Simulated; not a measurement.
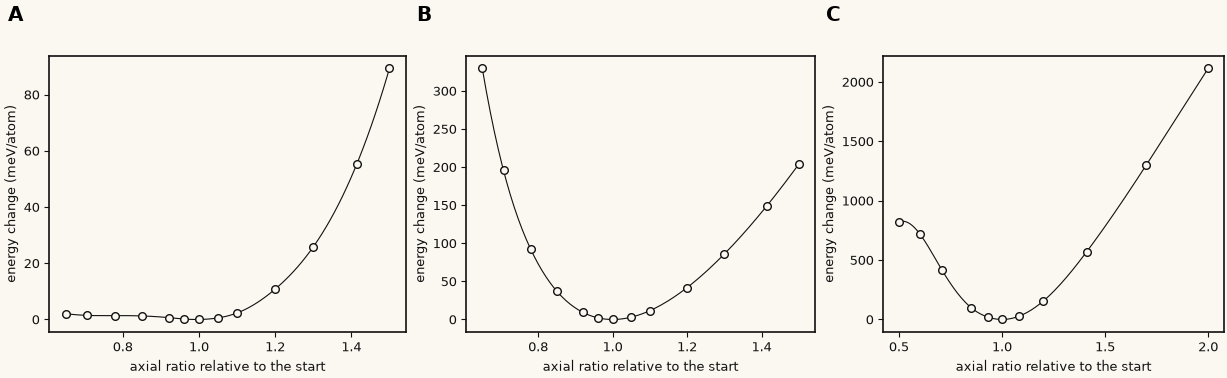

Each panel shows the energy change against relative axial ratio for one of these solids: KMgH₃, Pm-3m (No. 221), 13.0 Å³/atom, path tetragonal; Li, Fm-3m (No. 225), 21.4 Å³/atom, path tetragonal; Y, Fm-3m (No. 225), 30.7 Å³/atom, path trigonal.

Calculation: deformation of a crystal at fixed volume, lengths along the axis scaled against those across it, fractional coordinates fixed, by plane-wave density functional theory with PAW datasets, free energies less that of the undisturbed cell, pressure positive in compression; scalar-relativistic. Level: r2SCAN, no spin polarisation.

Which panel belongs to which solid?

Answer. A is Li (energy change from 0.00 meV/atom to 89.36 meV/atom); B is KMgH₃ (energy change from 0 meV/atom to 330 meV/atom); C is Y (energy change from 0 meV/atom to 2115 meV/atom).

For KMgH₃, limits of the calculation: reference crystal is not relaxed.

For Li, limits of the calculation: reference crystal is not relaxed.

For Y, limits of the calculation: reference crystal is not relaxed.

Timing: 36 of the runs behind this (r2SCAN single point) took 3.8 to 50 s of wall time each (median 11 s), on one thread of Arm Neoverse N1 or Arm Neoverse V1. The hosts were shared with other jobs. The program was a development build.
